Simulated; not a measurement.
**Run report: C, single-point calculation (part 2 of 2)**

Continued. System: C (defect cell, 47 atoms in the cell). Method: DFT PBE, scalar-relativistic, plane waves, PAW, spin-polarised; cutoff 420 eV, 2×2×2 k-mesh, Gaussian smearing of 0.05 eV, collinear spins. The structure derives from an entry of the Crystallography Open Database.

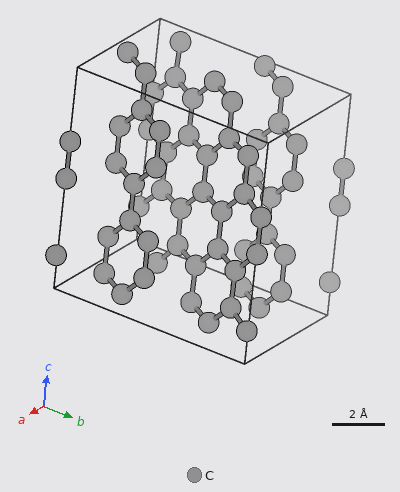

Fig. 1: The input geometry (ball-and-stick view of the cell of the calculation, seen slightly off an axis). An atom can appear more than once, as a periodic image.

Log, continued:
```
--- Forces (eV/Å), atoms counted from 1 ---
  atom   1  C     -0.00064355     0.01081562     0.00149725
  atom   2  C     -0.02386875     0.00369431    -0.00009078
  atom   3  C      0.00322865     0.01352170    -0.00042232
  atom   4  C     -0.00062114    -0.00078406     0.00026499
  atom   5  C      0.01731760    -0.00846887    -0.00012801
  atom   6  C     -0.00255582    -0.00099911    -0.00118131
  atom   7  C      0.00090164    -0.00539207    -0.00150366
  atom   8  C      0.00071599    -0.00181149     0.00053270
  atom   9  C      0.00193334    -0.00281940     0.00161418
  atom  10  C     -0.01012958    -0.02186638     0.00035627
  atom  11  C     -0.01269271     0.00194778    -0.00013526
  atom  12  C     -0.00163707     0.00362021     0.00143619
  atom  13  C     -0.00058954     0.00193338    -0.00265951
  atom  14  C     -0.00132908    -0.00339007     0.00015633
  atom  15  C      0.00118835    -0.00492454    -0.00013743
  atom  16  C      0.00471857     0.00422106    -0.00076240
  atom  17  C      0.00264958     0.00396457    -0.00074481
  atom  18  C      0.00085230     0.00334740    -0.00064393
  atom  19  C     -0.00044129     0.00180026    -0.00062056
  atom  20  C     -0.00045064    -0.00554781    -0.00034300
  atom  21  C      0.00015276    -0.00381887    -0.00099292
  atom  22  C      0.00417725     0.00226383     0.00004135
  atom  23  C      0.00228749     0.00447652     0.00018746
  atom  24  C      0.00488805     0.01674932    -0.00450065
  atom  25  C      0.00901861     0.00152282    -0.00285865
  atom  26  C      0.00495270     0.00173753    -0.00033132
  atom  27  C     -0.00742981    -0.00308141     0.00320464
  atom  28  C      0.00356738    -0.00824794    -0.00160218
  atom  29  C     -0.00654257     0.00280487     0.00010758
  atom  30  C      0.00167329     0.00387109    -0.00077704
  atom  31  C      0.00068197    -0.00122307    -0.00004033
  atom  32  C     -0.00423624    -0.00361191    -0.00120719
  atom  33  C     -0.00095566     0.01576164    -0.00014962
  atom  34  C     -0.00092300     0.00173277     0.00288483
  atom  35  C      0.01239725    -0.01868229    -0.00076179
  atom  36  C     -0.00015087    -0.00001004     0.00069981
  atom  37  C     -0.00049328    -0.00002430     0.00115008
  atom  38  C      0.00058174    -0.00295388     0.00150406
  atom  39  C     -0.00196732    -0.00122361     0.00147278
  atom  40  C      0.00124543    -0.00057813     0.00043445
  atom  41  C      0.00176102     0.00056726     0.00007336
  atom  42  C     -0.00184695     0.00276840     0.00079323
  atom  43  C     -0.00222046     0.00038991     0.00061412
  atom  44  C     -0.00126894    -0.00088509     0.00037324
  atom  45  C     -0.00172200    -0.00220798     0.00044157
  atom  46  C      0.00060358    -0.00077780     0.00157917
  atom  47  C      0.00324479    -0.00015771     0.00117585
  max |Σ_I F_I| component: 2.44e-5 eV/Å
--- Band table (eV; the first three rows and the last of 16) ---
  k-point 0 ↑: bands = ["-12.9922", "-12.6332", "-11.0714", "-11.0673", "-11.0090", "-11.0049", "-10.9882", "-10.9842", "-10.9409", "-10.9079", "-10.8592", "-10.8576", "-10.5604", "-9.6567", "-7.7305", "-7.7174", "-7.7157", "-7.6386", "-7.4810", "-7.1111", "-6.6694", "-6.6679", "-6.6625", "-6.4535", "-6.3976", "-6.3427", "-6.1087", "-6.0526", "-6.0219", "-6.0212", "-5.9273", "-5.5904", "-5.5711", "-3.9855", "-3.9829", "-3.6734", "-3.4855", "-3.2384", "-1.7631", "-1.2288", "-1.2276", "-1.2246", "-1.2233", "-1.2208", "-1.2182", "-1.1935", "-1.0919", "-1.0110", "-0.8276", "-0.7341", "-0.1316", "0.0235", "0.0716", "0.1203", "0.1213", "0.1282", "0.1290", "0.1329", "0.1339", "0.1357", "0.1387", "0.1461", "0.2044", "0.3637", "0.3795", "0.3910", "0.4735", "0.5337", "0.5809", "1.2217", "1.2248", "1.2475", "1.2547", "1.2777", "1.2837", "1.4369", "1.8762", "2.2225", "2.2302", "2.6290", "2.6656", "2.6990", "3.4956", "3.4987", "3.9038", "4.1992", "4.2090", "4.2854", "4.5801", "4.9766", "5.9527", "6.1949", "6.3708", "6.5697", "6.5748", "6.6662", "6.6976", "7.2339", "7.6425", "7.9952", "8.1250", "8.2120", "8.2488", "8.4626", "8.6409", "10.0579", "10.8878", "12.5901", "12.6787", "12.7076", "12.8682"]
  k-point 1 ↑: bands = ["-12.5230", "-12.4846", "-12.1984", "-12.1437", "-11.4774", "-11.4756", "-11.3948", "-10.8067", "-9.5863", "-9.5827", "-9.5805", "-9.5734", "-9.5390", "-9.5018", "-9.2823", "-9.0022", "-8.6963", "-8.6595", "-8.3601", "-7.9537", "-7.3208", "-7.2834", "-7.0288", "-6.3903", "-6.2882", "-6.2177", "-6.1608", "-5.1512", "-4.0799", "-4.0775", "-4.0766", "-4.0719", "-4.0608", "-3.9892", "-3.9875", "-3.9087", "-3.8168", "-3.8072", "-3.3594", "-2.4012", "-2.3937", "-2.1918", "-2.0878", "-1.9005", "-1.6870", "-1.6721", "-1.2295", "-1.1938", "-1.1085", "-1.0315", "-0.8825", "-0.8819", "-0.4737", "-0.0361", "-0.0351", "-0.0219", "-0.0204", "0.0801", "0.1580", "0.5785", "0.5929", "0.6257", "0.6686", "0.6797", "0.7281", "1.0452", "1.3165", "1.4268", "1.4926", "1.4935", "1.5980", "1.6808", "1.8048", "1.8262", "2.4782", "2.4885", "2.5852", "2.6767", "2.7761", "2.7798", "2.7875", "2.7934", "2.8500", "2.8997", "2.9678", "3.1073", "3.2680", "3.7907", "4.4253", "4.5059", "4.5899", "5.0461", "5.2093", "5.9702", "6.0572", "7.8530", "7.9435", "8.1296", "8.2588", "8.7137", "9.1153", "9.2443", "9.7848", "9.8924", "10.1571", "10.2314", "10.2346", "10.2602", "10.2675", "10.4275", "10.5889"]
  k-point 2 ↑: bands = ["-12.5133", "-12.4636", "-12.3188", "-12.0186", "-11.5090", "-11.4873", "-11.2556", "-11.0353", "-9.6210", "-9.6073", "-9.6000", "-9.5845", "-9.4400", "-9.3648", "-9.3030", "-8.9762", "-8.6841", "-8.6641", "-8.3709", "-7.8788", "-7.3103", "-7.2963", "-7.2222", "-6.3280", "-6.2726", "-6.2451", "-6.0910", "-5.2893", "-4.0904", "-4.0882", "-4.0844", "-4.0799", "-4.0027", "-3.9847", "-3.9713", "-3.9226", "-3.8575", "-3.7913", "-3.2572", "-2.3964", "-2.3940", "-2.2531", "-2.1032", "-1.7589", "-1.6817", "-1.6767", "-1.2162", "-1.0249", "-0.8832", "-0.8802", "-0.8730", "-0.7494", "-0.5720", "-0.2441", "-0.0310", "-0.0298", "-0.0262", "-0.0251", "0.1440", "0.1575", "0.1952", "0.2675", "0.4666", "0.5307", "1.0653", "1.3899", "1.3977", "1.4905", "1.4911", "1.5077", "1.7338", "1.8121", "1.8130", "1.8595", "2.3205", "2.3602", "2.3760", "2.4860", "2.4862", "2.5857", "2.5975", "2.6796", "3.3331", "3.3676", "3.3983", "3.4230", "3.4668", "3.8899", "4.3967", "4.5276", "4.5724", "4.8435", "4.9750", "6.0590", "6.1443", "7.9062", "8.0069", "8.0748", "8.2087", "8.5871", "9.1987", "9.2898", "9.5011", "9.6456", "9.9563", "10.0382", "10.0920", "10.3265", "10.5715", "10.6692", "10.7593"]
  k-point 7 ↓: bands = ["-12.4729", "-12.4513", "-12.2605", "-12.1470", "-11.5564", "-11.5016", "-11.2597", "-10.7605", "-9.6557", "-9.6523", "-9.6291", "-9.5970", "-9.4040", "-9.4011", "-9.2266", "-8.9679", "-8.6836", "-8.6831", "-8.3627", "-7.7705", "-7.3223", "-7.3027", "-7.0290", "-6.2969", "-6.2935", "-6.2760", "-6.1645", "-5.0208", "-4.1259", "-4.1036", "-4.0944", "-4.0921", "-3.9939", "-3.9939", "-3.9790", "-3.8458", "-3.7783", "-3.7002", "-3.3394", "-2.4032", "-2.4031", "-2.1543", "-2.0572", "-1.8349", "-1.6973", "-1.6795", "-1.1063", "-0.9359", "-0.8958", "-0.8874", "-0.5082", "-0.4721", "-0.4303", "-0.3345", "-0.2757", "-0.0829", "-0.0478", "-0.0464", "-0.0302", "-0.0277", "0.1334", "0.1757", "0.2701", "0.6568", "1.1169", "1.4764", "1.4856", "1.5305", "1.6388", "1.7017", "1.7718", "1.7951", "1.8158", "1.8503", "2.1108", "2.1266", "2.1823", "2.4721", "2.4817", "2.4858", "2.6046", "2.9693", "3.5419", "3.5694", "3.6319", "3.6938", "3.7838", "3.7976", "3.9631", "4.6896", "4.7376", "4.7770", "4.9540", "6.0773", "7.8809", "7.9115", "7.9288", "8.0819", "8.0946", "8.8003", "9.3130", "9.3149", "9.5304", "9.6828", "9.8374", "9.9746", "10.0141", "10.3122", "10.6403", "10.8891", "10.8985"]
--- Löwdin populations: 47 sites ---
  site symbol       q [e]    m [muB]
     0      C      3.9678    -0.0093
     1      C      3.9613     0.0073
     2      C      3.9623    -0.0337
     3      C      3.9622     0.0007
     4      C      3.9615    -0.0041
     5      C      3.9643    -0.0031
     6      C      3.9643    -0.0032
     7      C      3.9621     0.0007
     8      C      3.9613    -0.0040
     9      C      3.9623    -0.0336
    10      C      3.9612     0.0074
    11      C      3.9544     0.0319
    12      C      3.9544     0.0319
    13      C      3.9562     0.0329
    14      C      3.9562     0.0329
    15      C      3.9577     0.0324
    16      C      3.9576     0.0324
    17      C      3.9605     0.0313
    18      C      3.9605     0.0313
    19      C      3.9576     0.0326
    20      C      3.9576     0.0326
    21      C      3.9565     0.0328
    22      C      3.9565     0.0328
    23      C      4.0234     0.8501
    24      C      3.9682    -0.0041
    25      C      4.0165     0.0390
    26      C      3.9593     0.0413
    27      C      3.9572     0.0056
    28      C      3.9731     0.0171
    29      C      3.9613    -0.0006
    30      C      3.9614    -0.0005
    31      C      3.9570     0.0055
    32      C      3.9737     0.0176
    33      C      3.9598     0.0414
    34      C      4.0174     0.0387
    35      C      3.9573    -0.0550
    36      C      3.9573    -0.0550
    37      C      3.9590    -0.0557
    38      C      3.9590    -0.0557
    39      C      3.9635    -0.0561
    40      C      3.9635    -0.0562
    41      C      3.9642    -0.0553
    42      C      3.9642    -0.0553
    43      C      3.9635    -0.0560
    44      C      3.9635    -0.0560
    45      C      3.9592    -0.0559
    46      C      3.9592    -0.0559
  spilling = 0.008840 (of n_electrons = 188.000000)
--- Band densities, each state counted as filled ---
  window                                       electrons  max residual (eV)  cut levels
  e_range: [-0.25, 0.25]             1.375000 + 1.625000             2.0e-4           0
  e_range: [-1.2, 0]                 2.000000 + 1.500000             3.9e-6           0
  e_range: [0, 1.2]                  1.750000 + 1.250000             3.3e-4           0
```

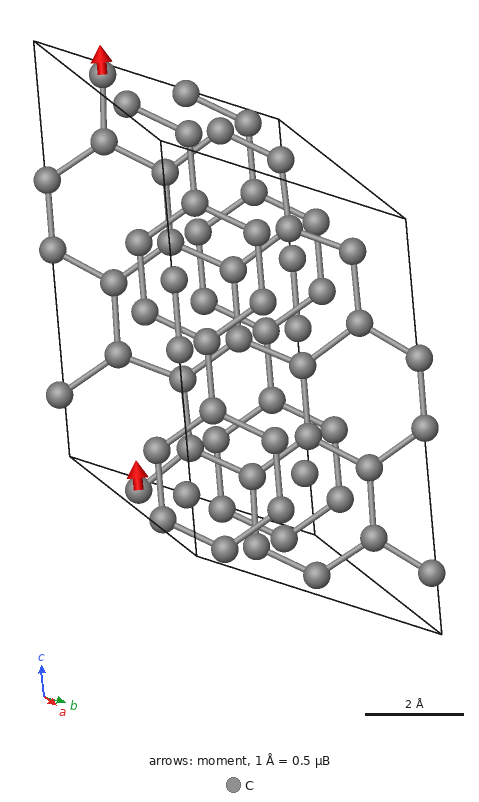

Fig. 2: Magnetic moments of the sites as red arrows (ball-and-stick view of the cell of the calculation, seen slightly off an axis); small moments hardly show. The run is collinear, so the axis drawn is arbitrary. Site moments: C24 (0.31 μB). They are counted near the atoms and needn't add up to the moment of the cell. Atoms are counted from 1 in the order of the input.

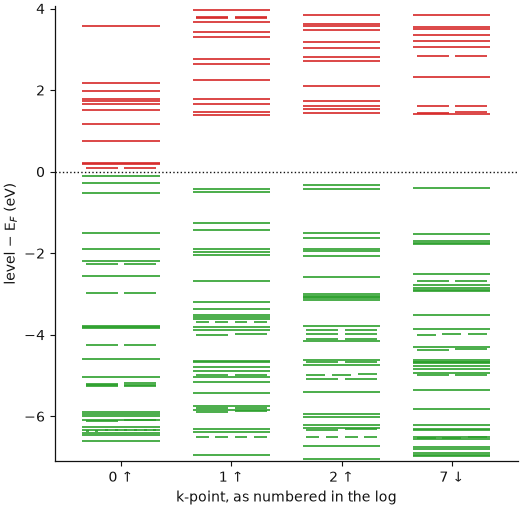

Fig. 3: Kohn–Sham levels near the Fermi level (dotted) at the few k-points that the log prints; levels within 0.02 eV of each other stand side by side. The system is metallic on the full mesh.

Summary:

| quantity | value |
| --- | --- |
| outcome | converged |
| electrons treated | 188 |
| free energy | −11785.2881 eV |
| Fermi energy | 6.475 eV |
| gap on the k-point mesh | none (metallic) |
| net moment of the cell | 0.71 μB |
| integrated absolute moment | 2.00 μB |
| largest force (length of the vector) | 0.024 eV/Å |
| hardware | 4 threads of Intel Xeon (Granite Rapids), 32 GiB of memory available, shared host |
| wall time | 11 s (CPU time 42 s) |
| peak memory | 1.8 GiB |

Remarks:

Notes on the run: the state was not tested for a lower one.
